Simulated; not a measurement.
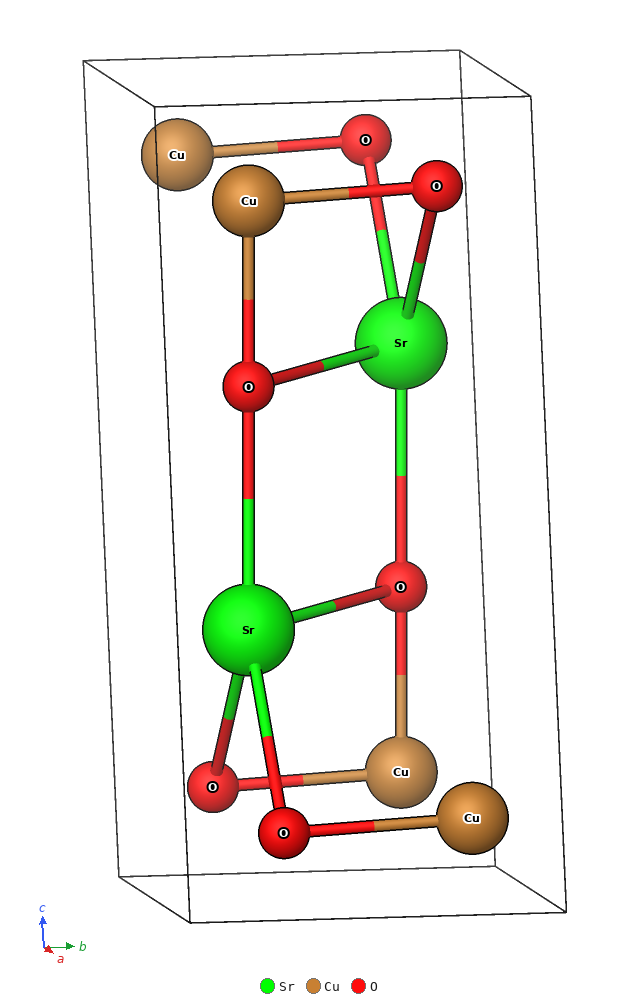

Shown here is a ball-and-stick view of the crystal, taken slightly off an axis. The cell (the run's own, in a reduced setting) is drawn as a box.

```xyz
8
Lattice="3.5421 0.0000 0.0000 0.0000 0.0000 3.8958 -1.7710 -8.1105 0.0000" Properties=species:S:1:pos:R:3 pbc="T T T"
Sr    1.7710   -2.7348    0.9739
Sr    0.0000   -5.3756    2.9218
Cu    1.7710   -7.1210    0.9739
Cu    0.0000   -0.9895    2.9218
O     0.0000   -0.8922    0.9739
O     1.7710   -7.2183    2.9218
O     1.7710   -5.2231    0.9739
O     0.0000   -2.8873    2.9218
```

Electronic-structure method: unnamed code, DFT, PAW plane waves, r2SCAN+U. Parameters: E_cut = 500 eV, k-points about 0.36 Å⁻¹ apart, Fermi-Dirac smearing of 0.1 eV, U_eff = 5.75 eV on Cu d, collinear spins. The state is ferromagnetic.

Question: Predict the Bader charges.

Answer: Sr +1.57 e; Cu +1.09 e; O -1.41 to -1.26 e.

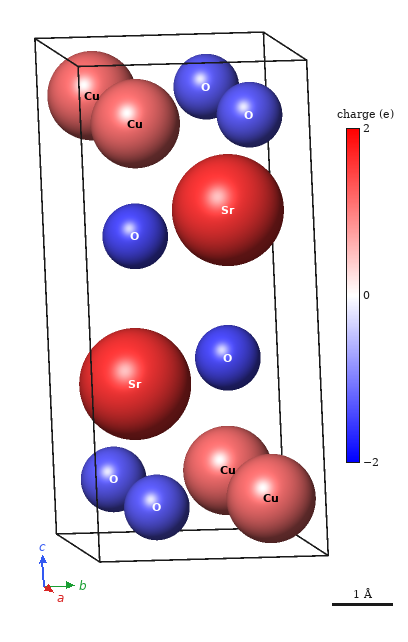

The atoms coloured by those charges.

The picture shows a structure as deposited in the Crystallography Open Database, scaled to 98.1 % of the listed volume; the geometry isn't optimised. The program was used for an electronic-structure calculation on it.

The run behind this (8 atoms in its input) took 3.2 min on one thread (processor not recorded). The program was a development build.
